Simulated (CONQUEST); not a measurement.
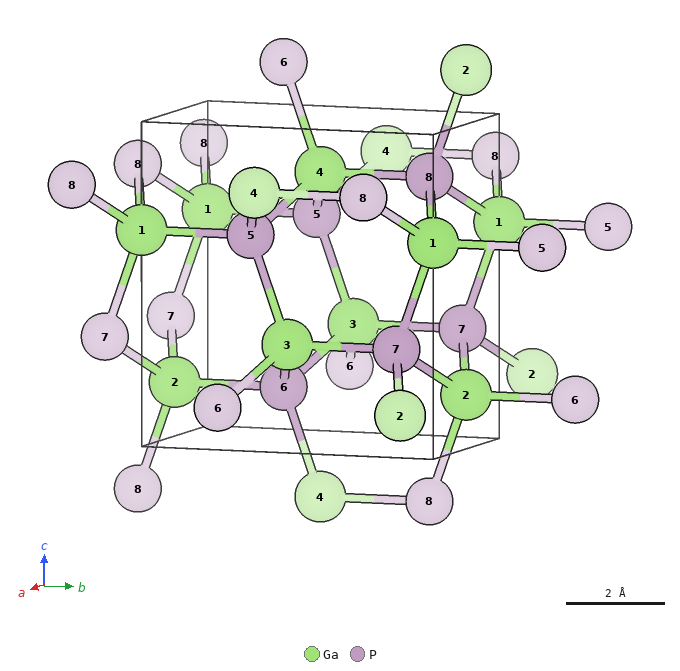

The input geometry (ball-and-stick view of the cell of the calculation, seen slightly off an axis; neighbours outside the cell are drawn fainter; atoms are numbered from 1 in the order of the input). Near neighbours in the crystal (not all of them lie inside the picture): Ga has 4 P at 2.39 to 2.40 Å; P has 4 Ga at 2.39 to 2.40 Å.

**GaP: single-point calculation at one volume of an equation of state**

The run: single-point calculation at one volume of an equation of state of GaP (8 atoms in the cell). Method and program: Kohn-Sham DFT of a periodic cell, PBE, PseudoDojo NC PBE, no spin polarisation (CONQUEST 1.3).

The structure derives from a Materials Project entry. It belongs to a series of runs on one base structure; here: volume scaled by 1.04.

## Output
```
Simulation cell dimensions:     7.3553 a0 x    12.1250 a0 x    12.7398 a0

      Atomic coordinates (a0)
         Atom         X         Y         Z  Species
            1    0.0000    0.0007    8.4932        1
            2    3.6777    0.0007    2.1233        1
            3    0.0000    6.0632    4.2466        1
            4    3.6777    6.0632   10.6165        1
            5    0.0000    4.5341    8.4932        2
            6    3.6777    4.5341    2.1233        2
            7    0.0000   10.5966    4.2466        2
            8    3.6777   10.5966   10.6165        2

         Monkhorst-Pack mesh:   7 x   4 x   4 gamma-centred
        This calculation includes non-local pseudopotentials,
         with a maximum core radius of      8.05697590

    Job title: GaP
    Job to be run: static calculation

    Ground state search:
      Support functions represented with PAO basis
      1:1 PAO to SF mapping
      Non-spin-polarised electrons
      Solving for the K matrix using diagonalisation
      Using Fermi-Dirac smearing

    Integration grid size:     36 x   60 x   64

    Integration grid spacing:  0.204 a0 x 0.202 a0 x 0.199 a0

    Number of species:  2
    --------------------------------------------------------
    |   #  mass (au)  Charge (e)  SF Rad (a0)  NSF  Label  |
    --------------------------------------------------------
    |   1     69.720      13.000        8.377    9  Ga     |
    |   2     30.970       5.000        6.947    4  P      |
    --------------------------------------------------------
          SCF tolerance:                 0.00000100
          SCF iterations:               100

    The functional used will be GGA PBE96

           radial cut-off to be used is taken to be max PAO cut-off radius for this species:    8.056976

           greatest ang. mom. for making density from PAOs:  2

           radial cut-off to be used is taken to be max PAO cut-off radius for this species:    6.725484

           greatest ang. mom. for making density from PAOs:  1
    Minimum blocs/proc is     2160. Maximum blocs/proc is     2160
    set_atom_dens: In set_atomic_density, electrons :      72.000000000000
 matrix_size & matrix_size_padH =           52          52

    Screened ion int: energy:    -264.993102826103 Ha

    new_SC_potl: Starting.  Tolerance:  0.10000E-05

    PulayMixSC: Starting Pulay mixing, A_up =  0.500 A_dn =  0.500
    PulayMixSC: Spin non-polarised calculation.
          Harris-Foulkes Energy            :      -333.511254376544173 Ha
          (TS=0 as O(N) or entropic contribution is negligible)
          DFT Total Energy                 :      -333.447343257395517 Ha
          Total number of electrons        :        72.000000000000426
    PulayMixSC: Pulay iteration     1 residual:              0.15050E-02
          Harris-Foulkes Energy            :      -333.478306407514481 Ha
          (TS=0 as O(N) or entropic contribution is negligible)
          DFT Total Energy                 :      -333.477181382916285 Ha
          Total number of electrons        :        72.000012946110147
    PulayMixSC: Pulay iteration     2 residual:              0.47945E-03
          Harris-Foulkes Energy            :      -333.477454034592029 Ha
          (TS=0 as O(N) or entropic contribution is negligible)
          DFT Total Energy                 :      -333.477256723885773 Ha
          Total number of electrons        :        72.000017838056507
    PulayMixSC: Pulay iteration     3 residual:              0.21330E-03
          Harris-Foulkes Energy            :      -333.477272971355603 Ha
          (TS=0 as O(N) or entropic contribution is negligible)
          DFT Total Energy                 :      -333.477272343785444 Ha
          Total number of electrons        :        72.000021531567270
    PulayMixSC: Pulay iteration     4 residual:              0.68669E-05
          Harris-Foulkes Energy            :      -333.477272390428425 Ha
          (TS=0 as O(N) or entropic contribution is negligible)
          DFT Total Energy                 :      -333.477272389379607 Ha
          Total number of electrons        :        72.000021296097700
    PulayMixSC: Pulay iteration     5 residual:              0.19917E-06
    PulayMixSC: Reached SCF tolerance of  0.19917E-06 after      5 iterations
      | Number of electrons      =        72.000021
      |* band energy as 2Tr[K.H] =       -41.732897848970126 Ha
      |  screened ion-ion energy =      -264.993102826103438 Ha
      |  Ha correction           =         2.361145158340377 Ha
      |  XC correction           =       -29.112420605800345 Ha
      |* Harris-Foulkes energy   =      -333.477272390428425 Ha
      |* DFT total energy        =      -333.477272389379607 Ha
      |  estimated accuracy      =        -0.000000001048818 Ha

    force: Forces on atoms (Ha/a0)
    force:  Atom   X              Y              Z
    force:     1   0.0000000000   0.0005224185  -0.0000788345
    force:     2   0.0000000000   0.0005224185  -0.0000788345
    force:     3   0.0000000000   0.0005224185   0.0000788348
    force:     4  -0.0000000000   0.0005224185   0.0000788348
    force:     5  -0.0000000000  -0.0005312549  -0.0000347143
    force:     6  -0.0000000000  -0.0005312549  -0.0000347143
    force:     7   0.0000000000  -0.0005312549   0.0000347143
    force:     8   0.0000000000  -0.0005312549   0.0000347143

    force: Maximum force :        0.00053125(Ha/a0) on atom         8 in y direction
    force: Force Residual:        0.00053036 Ha/a0
    force: Total stress:         -5.25925706     0.00000000     0.00000000 GPa
                            -0.00000000    -5.08635822     0.00000000
                             0.00000000    -0.00000000    -5.34183858
    force: Average pressure:      5.22915128 GPa

    force: Finished force
    get_E_and_F: Change in energy during last step of electronic optimisation:  0.58093E-06

    BIBLIOGRAPHY: Please consider citing the following references in the conquest.bib file

    CONQUEST:         Bowler2002pt, Miyazaki2004, Nakata2020
    Basis:            Bowler2019
    DM:               Bowler:2006xr
    Pseudopotentials: Hamann2013, Bowler2019
    XC functional:    Perdew1996
```

## File coords.dat
```
    7.3553311348     0.0000000000     0.0000000000
    0.0000000000    12.1249937015     0.0000000000
    0.0000000000     0.0000000000    12.7398072315
8
  0.0000000000   0.0000544900   0.6666666670 1 T T T
  0.5000000000   0.0000544900   0.1666666670 1 T T T
  0.0000000000   0.5000544900   0.3333333330 1 T T T
  0.5000000000   0.5000544900   0.8333333330 1 T T T
  0.0000000000   0.3739455100   0.6666666670 2 T T T
  0.5000000000   0.3739455100   0.1666666670 2 T T T
  0.0000000000   0.8739455100   0.3333333330 2 T T T
  0.5000000000   0.8739455100   0.8333333330 2 T T T
```

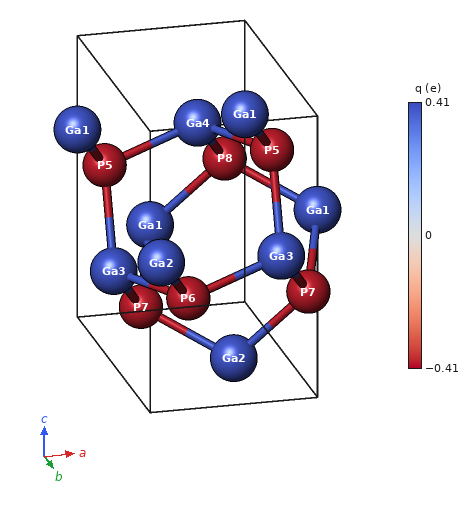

Mulliken charges, as the colour of each atom (ball-and-stick view of the cell of the calculation, seen at an oblique angle; atoms are numbered from 1 in the order of the input). By element: Ga +0.39 and P −0.39 e.

The run was set up as follows.

## The input
```
IO.Title GaP
IO.Coordinates coords.dat
IO.FractionalAtomicCoords T
IO.Iprint 2
IO.Iprint_init 1
General.NumberOfSpecies 2
General.PseudopotentialType hamann
AtomMove.TypeOfRun static
AtomMove.FullStress T
Grid.PointsAlongX 36
Grid.PointsAlongY 60
Grid.PointsAlongZ 64
DM.SolutionMethod diagon
Diag.MPMesh T
Diag.GammaCentred T
Diag.MPMeshX 7
Diag.MPMeshY 4
Diag.MPMeshZ 4
Diag.kT 0.00183747
minE.SCTolerance 1e-6
SC.MaxIters 100
IO.AtomChargeOutput T
%block ChemicalSpeciesLabel
1 69.720 Ga
2 30.970 P
%endblock
```

Launched with:
```bash
Conquest
```

## Results in brief

```tsv
quantity	value
outcome	converged
space group (tolerance 0.01 Å)	P6₃mc (186)
electrons treated	72
free energy	−9074.3789 eV
Fermi energy	−4.284 eV
gap on the k-point mesh	1.73 eV
pressure	5.23 GPa
largest force (length of the vector)	0.027 eV/Å
hardware	1 thread of Intel Xeon (Sapphire Rapids), 16 GiB of memory available, shared host
wall time	20 s
peak memory	0.55 GiB
```

Points of doubt noted for this run: small atomic basis. The cell is under a pressure of 5.2 GPa at this level, so it is not at its volume of zero pressure.
